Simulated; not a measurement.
A series of calculations on SnO₂

Part 1: Relaxation

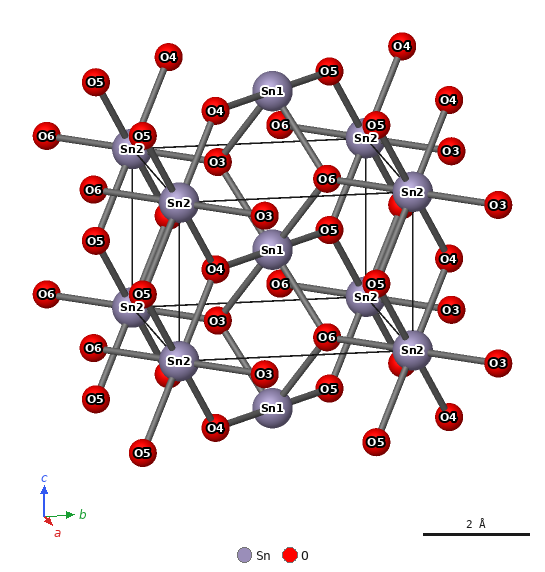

Crystalline SnO$_{2}$ (set up in P4_2/mnm), before the relaxation. A ball-and-stick model of the cell of the calculation, seen slightly off an axis.

Case: relaxed at 40 GPa.

The calculation used an electronic-structure code, DFT r2SCAN, scalar-relativistic, plane waves, PAW.

Input
```yaml
crystal:
  lattice:
    - [4.5114534524, 0.0, 0.0]
    - [0.0, 4.511611855, 0.0]
    - [0.0, 0.0, 3.0849802035]
  atoms:
    - { symbol: Sn, position: [0.5, 0.5, 0.5] }
    - { symbol: Sn, position: [0.0, 0.0, 0.0] }
    - { symbol: O, position: [0.3049794867, 0.3050331021, 0.0] }
    - { symbol: O, position: [0.8049794867, 0.1949668979, 0.5] }
    - { symbol: O, position: [0.1950205133, 0.8050331021, 0.5] }
    - { symbol: O, position: [0.6950205133, 0.6949668979, 0.0] }
basis:
  ecutwfc: 500
kpoints:
  mp_grid: { grid: [6, 6, 10] }
hamiltonian:
  xc: r2scan
scf:
  occupations: { method: gaussian, width: 0.02 }
output:
  forces: true
  stress: true
  eigenvalues: true
relax:
  adjacent_minimum: "off"
  f_tol: 0.008
  max_steps: 50
  cell: { stress_tol: 0.08, p_target: 40.0 }
```

Command:
```bash
dft run input.yaml --threads 1 --pin off --max-ram 2560MiB --backend cpu --events-out ev --progress --plain --runs-dir out
```

Predict the outcome.

The energy falls by 12.9 meV per atom in 6 accepted moves (7 points after the start). With the target pressure of 40 GPa, the enthalpy E + pV changes by −1.6 meV per atom. Largest force component: 0.13 eV/Å at the start, 0.002 eV/Å at the end. The pressure goes from 42.30 to 40.00 GPa. The SCF was repeated once at an unchanged geometry on a basis and grid sized afresh for the cell, which shifted the energy by less than 0.05 meV per atom at most. No atom moves by more than 0.005 Å relative to the cell. The volume changes by +0.4 %, with a 4.511 → 4.499 Å (−0.3 %), b 4.512 → 4.501 Å (−0.2 %), c 3.085 → 3.114 Å (+1.0 %). Among the contacts that change: Sn1–O3 1.982 → 1.992 Å, Sn1–O4 1.946 → 1.940 Å. The space group, which depends on the tolerance, stays P4_2/mnm (No. 136).

After the run, drawn alike:

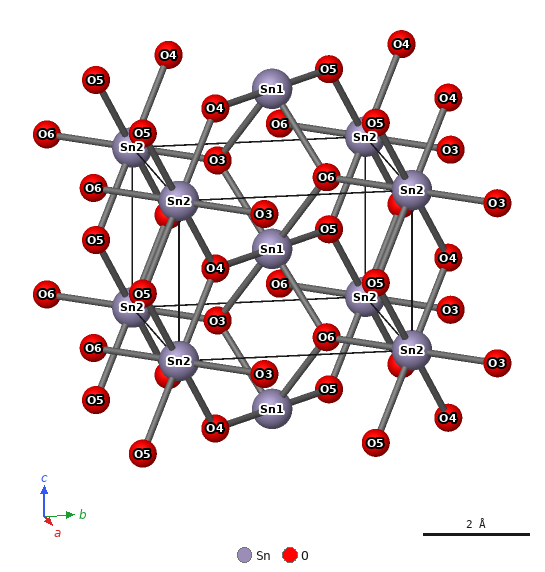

Part 2: Relaxation

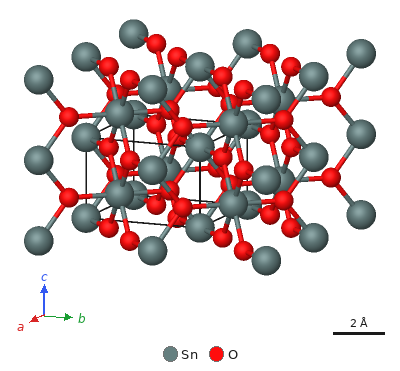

This is the input geometry for a relaxation of crystalline SnO2 (set up in Pnnm) (coarse preliminary run). Style: ball-and-stick. Shown: the cell of the calculation, repeated 2 × 2 × 2 with one cell outlined, slightly off an axis.

Level of theory: DFT r2SCAN, scalar-relativistic, plane waves, PAW.

The input:
```yaml
crystal:
  lattice:
    - [4.788004, 0.0, 0.0]
    - [0.0, 4.866582, 0.0]
    - [0.0, 0.0, 3.240898]
  atoms:
    - { symbol: Sn, position: [0.5, 0.5, 0.5] }
    - { symbol: Sn, position: [0.0, 0.0, 0.0] }
    - { symbol: O, position: [0.291855, 0.321042, 0.0] }
    - { symbol: O, position: [0.791855, 0.178958, 0.5] }
    - { symbol: O, position: [0.208145, 0.821042, 0.5] }
    - { symbol: O, position: [0.708145, 0.678958, 0.0] }
basis:
  ecutwfc: 500
kpoints:
  mp_grid: { grid: [4, 4, 6] }
hamiltonian:
  xc: r2scan
scf:
  occupations: { method: gaussian, width: 0.1 }
output:
  forces: true
  stress: true
  eigenvalues: true
relax:
  adjacent_minimum: "off"
  f_tol: 0.05
  max_steps: 80
  cell: { stress_tol: 0.5 }
```

Launched with:
```bash
dft run input.yaml --threads 1 --pin off --max-ram 2560MiB --backend cpu --events-out ev --progress --plain --runs-dir out
```

What does the optimiser find from here?

The largest moves relative to the cell, 0.092 Å, are those of O3, O4, O5 and O6. O3 goes along [1 −1 0]. Sn stays in place. The volume changes by −4.0 %, with a 4.788 → 4.759 Å (−0.6 %), b 4.867 → 4.759 Å (−2.2 %), c 3.241 → 3.200 Å (−1.2 %). Near-neighbour distances that change, for instance: Sn1–O4 2.096 → 2.057 Å, Sn1–O3 2.092 → 2.067 Å. The space group, which depends on the tolerance, stays Pnnm (No. 58). The energy falls by 98.2 meV per cell of the calculation in 3 accepted moves (4 points after the start). Largest force component: 0.13 eV/Å at the start, 0.039 eV/Å at the end. The pressure goes from −8.21 to 0.02 GPa. The SCF was repeated once at an unchanged geometry on a basis and grid sized afresh for the cell, which shifted the energy by 1.6 meV per cell of the calculation at most.

History of the run:

| step | E − E(0), meV/atom | largest force component, eV/Å | pressure, GPa | volume, Å³/atom | note |
| --- | --- | --- | --- | --- | --- |
| 0 | 0.00 | 0.1258 | -8.21 | 12.586 |  |
| 1 | -15.00 | 0.0674 | 0.29 | 12.059 |  |
| 2 | -15.85 | 0.0647 | 0.12 | 12.073 |  |
| 3 | -16.64 | 0.0393 | 0.00 | 12.081 |  |
| 4 | -16.37 | 0.0394 | 0.02 | 12.081 | same geometry, new basis |

The end point in the same view:

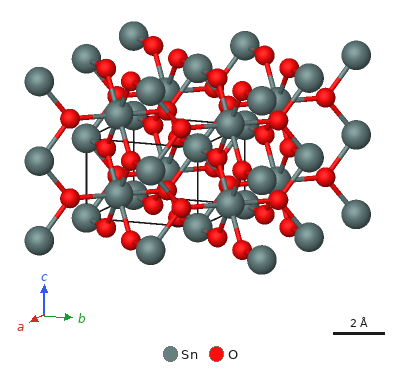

Part 3: A change

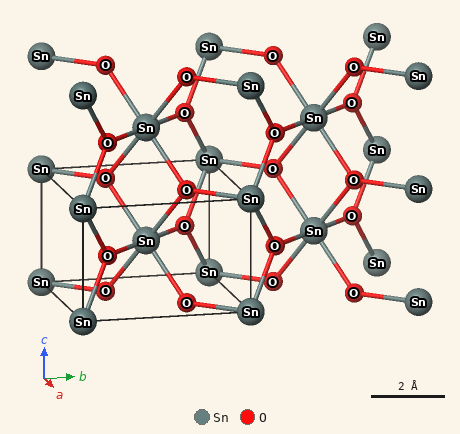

Reference structure: crystalline SnO₂. The picture is a ball-and-stick view of the cell of the calculation, repeated 1 × 2 × 2 with one cell outlined, seen slightly off an axis.

These are results of DFT r2SCAN, scalar-relativistic, plane waves, PAW, not measurements. Set-up: plane-wave cutoff 500 eV; k-point mesh 6 × 6 × 8; occupations gaussian; smearing width 0.02 eV; no spin polarisation.

Change: The crystal is put under a hydrostatic pressure of 10 GPa. Cell and atoms are relaxed at that pressure.

Q: Predict the response.

A: The energy rises by 15.4 meV per atom. Pressure: 0.0 GPa before, 9.9 GPa after. Cell: a = b 4.760 → 4.676 Å (−1.8 %), c 3.201 → 3.174 Å (−0.8 %). Volume −4.3 %. The largest moves relative to the cell, 0.004 Å, are those of O atoms. Sn stays in place. Among the bonded contacts that change: O–Sn 2.064 → 2.019 to 2.044 Å. The space group, which depends on the tolerance, stays P4_2/mnm (No. 136).

The changed structure in the same view:

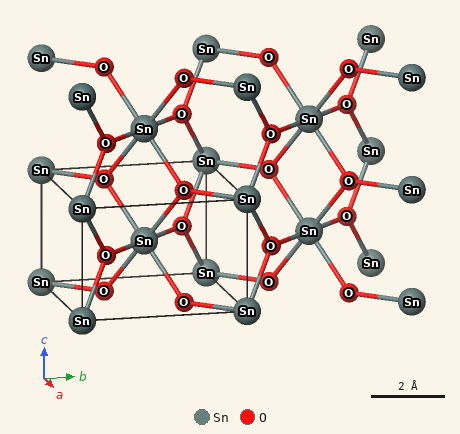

Run times: of two of the runs behind this (inputs of 6 atoms), the shorter took 2.5 min of wall time and the longer 5.5 min, on one thread of Intel Xeon at 2.5 GHz (Skylake/Cascade Lake). The hosts were shared, so the times are rough. The program was a development build.
